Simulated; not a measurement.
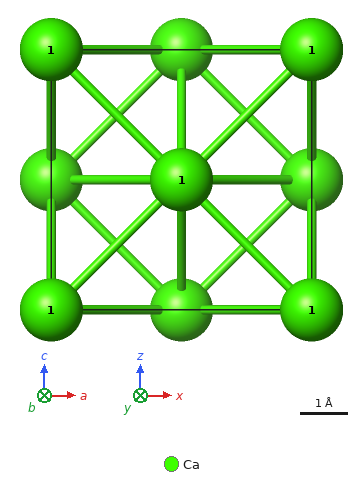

A scan of crystalline Ca (Fm-3m): the cell is strained equally along x and y and separately along z, with the atoms kept at their fractional coordinates. x, y and z are the Cartesian axes of the input. The picture shows the reference cell. Style: ball-and-stick. Shown: the conventional cell (4 times the calculation's cell), along the b axis. Lengths and directions refer to the drawn axes.

Level of theory: DFT PBEsol, scalar-relativistic, plane waves, PAW. Set-up: plane-wave cutoff 420 eV; k-point mesh 14 × 14 × 14; occupations gaussian; smearing width 0.15 eV; no spin polarisation. Energies (free energies at the smearing named) are counted from the cell as listed in its source, which wasn't relaxed.

```xyz
1
Lattice="0.0000 2.7942 2.7942 2.7942 0.0000 2.7942 2.7942 2.7942 0.0000" Properties=species:S:1:pos:R:3 pbc="T T T"
Ca    0.0000    0.0000    0.0000
```

### What energies does the calculation give on a grid with rows −0.080, −0.040, 0.000, 0.040, 0.080 and columns −0.080, −0.040, 0.000, 0.040, 0.080 (strain along x and y; strain along z)?

Rows: strain along x and y; columns: strain along z; values in meV/atom.

```
        −0.080  −0.040  0.000  0.040  0.080
−0.080    65.0    33.3   15.0    9.6   16.2
−0.040     9.5    −5.8  −10.2   −3.9   12.3
 0.000    −8.0    −8.4    0.0   16.8   41.5
 0.040     4.7    18.0   38.0   64.4   96.8
 0.080    41.1    66.8   97.3  132.3  171.6
```

In pairs of (strain along x and y; strain along z): the lowest computed point lies at (−0.040, 0.000) (−10.2 meV/atom), the highest at (0.080, 0.080) (171.6 meV/atom). The valley is tilted: raising the in-plane strain is made harder by raising the strain along z. Over the ranges scanned the energy rises more along the first axis, the in-plane strain. The pressure runs from −3.3 GPa at (0.080, 0.080) to 4.2 GPa at (−0.080, −0.080).

As a map, interpolated between the computed points (dots):

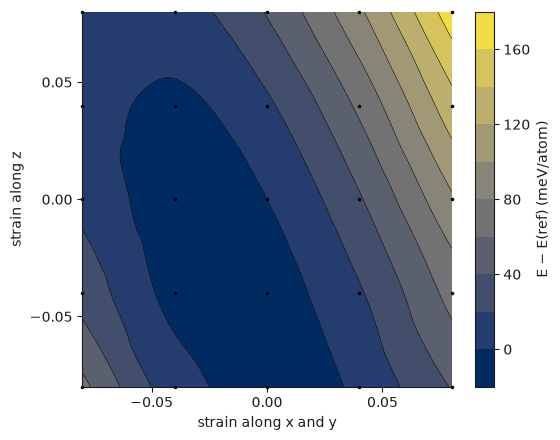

Cost: 24 of the runs behind this (PBEsol single point) took 1.9 to 8.6 s of wall time each (median 5.5 s), on one thread of Arm Neoverse V1. Launch command: `dft run input.yaml --threads 1 --pin off --max-ram 2560MiB --backend cpu --events-out ev --progress --plain --runs-dir out`. The hosts were shared, so the times are rough. The program was a development build.
